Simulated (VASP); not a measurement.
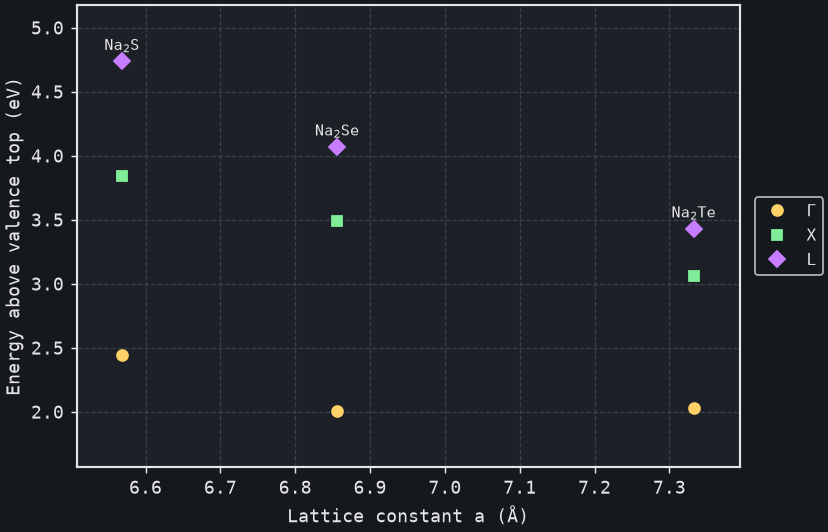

Lowest conduction level at each named k point, counted from the valence-band top at Γ, for three antifluorite-type crystals against the lattice constant, each in the cell that this method relaxed. All by VASP with PBE, without spin-orbit coupling, no moments; potentials: VASP PAW PBE potentials, release 64 (Na_pv, S) (Na₂S); VASP PAW PBE potentials, release 64 (Na_pv, Se) (Na₂Se); VASP PAW PBE potentials, release 64 (Na_pv, Te) (Na₂Te).

### How does the value at Γ change from S to Te?

Na₂S 2.44, Na₂Se 2.00 and Na₂Te 2.03 eV: it falls by 0.42 eV overall, and Na₂Se and Na₂Te lie too close to rank.

### With the valence top at Γ, which of these have their lowest conduction level there too?

Na₂S, Na₂Se and Na₂Te (direct among these points).

```csv
compound,a (Å),k mesh,Γ (eV),X (eV),L (eV)
Na₂S,6.569,8×8×8,2.44,3.84,4.74
Na₂Se,6.856,8×8×8,2.00,3.49,4.07
Na₂Te,7.333,6×6×6,2.03,3.06,3.43
```

LDA, GGA and most meta-GGA functionals understate gaps. The cell comes from a database of computed structures, and whether it is the stable form of this composition wasn't checked. The cell was derived from a database entry in an earlier step, so it needn't be the measured one. Spin-orbit coupling is left out, which matters for Te and Se.

Time and hardware: 3 timed runs behind this (PBE cell relaxation; inputs of 3 atoms) took 40 to 62 s of wall time each, on one MPI rank of Intel Xeon Platinum 8488C (Sapphire Rapids). Launch command: `mpirun -np 1 vasp_std > vasp.out`. The hosts were shared, so the times are rough.
